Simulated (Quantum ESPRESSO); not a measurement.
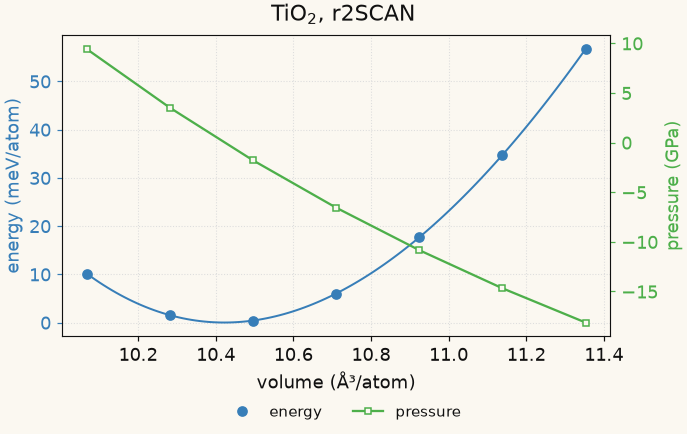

The picture above shows the energy and pressure against volume for TiO₂, space group Imma (No. 74).

Cell as given: a = 5.518 Å, b = 5.518 Å, c = 5.518 Å, α = 114.80°, β = 106.87°, γ = 106.87°; 12 atoms.

Computed with Quantum ESPRESSO 7.5: plane-wave DFT, no spin polarisation; energies at scaled volumes of the given cell, shape and fractions fixed, counted from the fit's minimum, third-order Birch-Murnaghan fit. Level: r2SCAN.

k mesh 2×2×2; occupations Fermi–Dirac; smearing width 0.05 eV; potentials SG15 PBE 1.2; wave cutoff 1197 eV; density cutoff 4789 eV.

Give the values behind the plot as a table.

```csv
volume (Å³/atom),energy (meV/atom),pressure (GPa)
10.07,10.14,9.42
10.28,1.53,3.51
10.50,0.41,-1.79
10.71,6.02,-6.56
10.92,17.67,-10.84
11.14,34.74,-14.68
11.35,56.69,-18.13
```

Note: coarse k mesh; potentials made for another functional; the atomic fractions, and in a volume scan the shape, are frozen while scaling, which makes layered, chain and framework solids too stiff.

Time and hardware: the r2SCAN equation of state behind this (12 atoms in its input) needed 20 min of wall time on 2 MPI ranks of Intel Xeon 6975P-C (Granite Rapids). Launch command: `OMP_NUM_THREADS=1 mpirun -n 2 pw.x -in pw.in > pw.out`. The host was shared with other jobs, which can slow a run.
